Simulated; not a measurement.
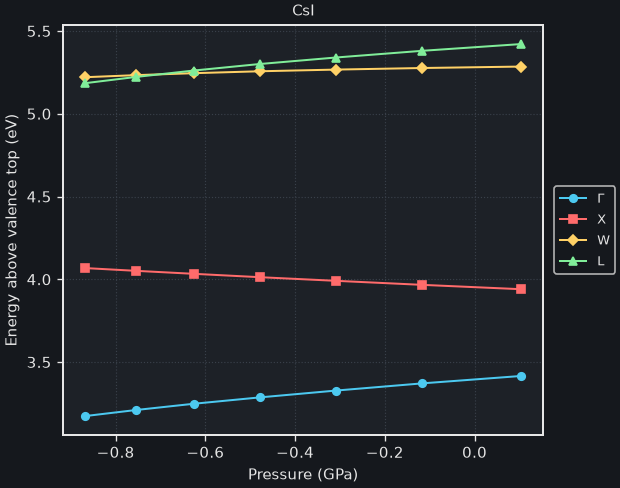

Lowest conduction level at each named k point, counted from the valence-band top at Γ.

System: rocksalt CsI, space group Fm-3m, 2 atoms in the primitive cell. The cell is scaled uniformly. Level of theory: Slater exchange only, all-electron LAPW, inner shells corrected to Dirac's equation, non-collinear spin, ferromagnetic start that ends with little or no moment, no spin-orbit coupling, 4×4×4 k mesh, Fermi-Dirac smearing of 0.15 eV.

How does each level move from −0.9 GPa to 0.1 GPa?

Γ rises by 0.25 eV, X falls by 0.13 eV, W rises by 0.07 eV and L rises by 0.23 eV.

Which of these conduction levels is lowest, and does that change?

The lowest is the one at Γ, over the whole range, so among these points the gap stays direct.

What are the pressure coefficients?

Straight lines through the points have slopes of +248 at Γ, −131 at X, +65 at W and +242 at L (meV per GPa).

The values:
| pressure | Γ (eV) | X (eV) | W (eV) | L (eV) | volume (Å³/atom) |
| --- | --- | --- | --- | --- | --- |
| −0.9 GPa | 3.17 | 4.07 | 5.22 | 5.19 | 63.12 |
| −0.8 GPa | 3.21 | 4.05 | 5.23 | 5.22 | 61.93 |
| −0.6 GPa | 3.25 | 4.03 | 5.25 | 5.26 | 60.74 |
| −0.5 GPa | 3.29 | 4.01 | 5.26 | 5.30 | 59.55 |
| −0.3 GPa | 3.33 | 3.99 | 5.27 | 5.34 | 58.36 |
| −0.1 GPa | 3.37 | 3.97 | 5.28 | 5.38 | 57.17 |
| 0.1 GPa | 3.42 | 3.94 | 5.29 | 5.42 | 55.98 |

Spin-orbit coupling is left out, which matters for Cs and I. LDA, GGA and most meta-GGA functionals understate gaps. The usual form of CsI is CsCl-type.

Cost: 7 timed runs behind this (inputs of 2 atoms) took 5.1 to 5.2 s of wall time each (median 5.1 s), on one thread of AMD EPYC 9R45 (Zen 5). Launch command: `dft run input.yaml --threads 1 --pin off --max-ram 2560MiB --backend cpu --events-out ev --progress --plain --runs-dir out`. The hosts were shared, and the program was a development build.
